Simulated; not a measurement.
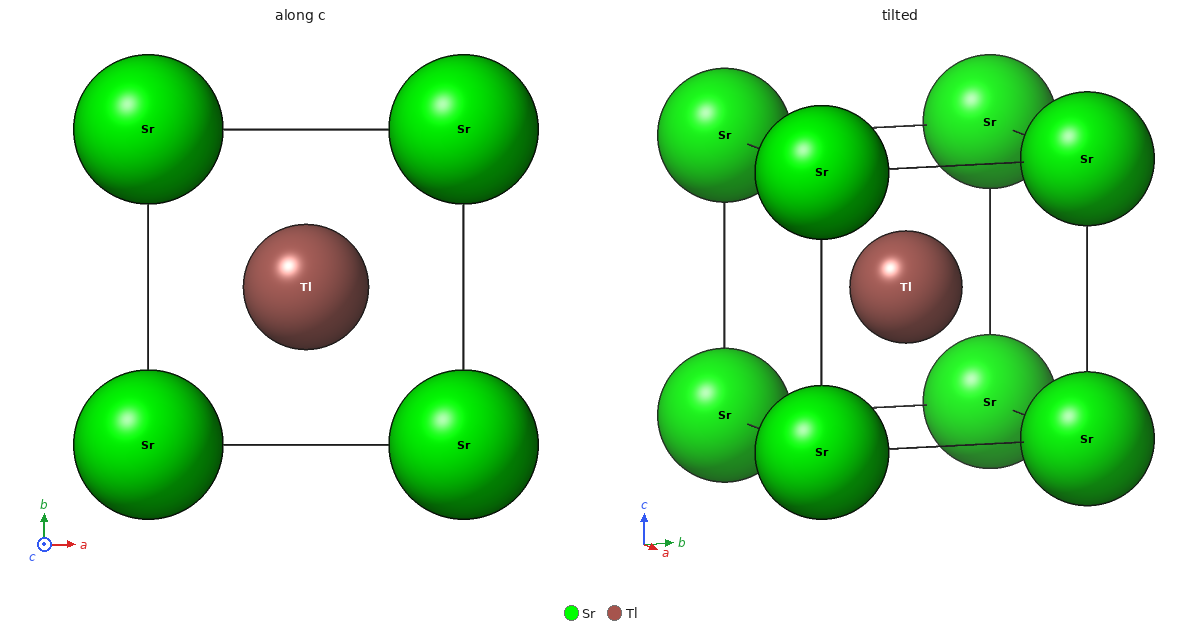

Drawn in the spheres-only manner and seen along the c axis and slightly off an axis. The conventional unit cell is drawn as a box.

SrTl, space group Pm-3m (No. 221), a = 3.91 Å, b = 3.91 Å, c = 3.91 Å, α = 90.00°, β = 90.00°, γ = 90.00°.

Calculation details: DFT PBEsol, scalar-relativistic, plane waves, PAW; a 420 eV plane-wave basis, Brillouin-zone sampling on a 12×12×12 mesh, Gaussian smearing of 0.15 eV, no spin polarisation.

**What is the electronic character?**

A metal: bands cross the Fermi level.

**Give the pressure and its sign.**

The computed pressure is 2.9 GPa (compressed: it would expand).

The cell started as a structure as deposited in the Crystallography Open Database. The cell was then strained or its atoms displaced on purpose. The program was used for an electronic-structure calculation on it.

Cost: the PBEsol single point behind this (2 atoms in its input) took 6.8 s of wall time on one thread of Arm Neoverse V1, with a peak memory of 0.35 GiB. The host was shared with other jobs. The program was a development build.
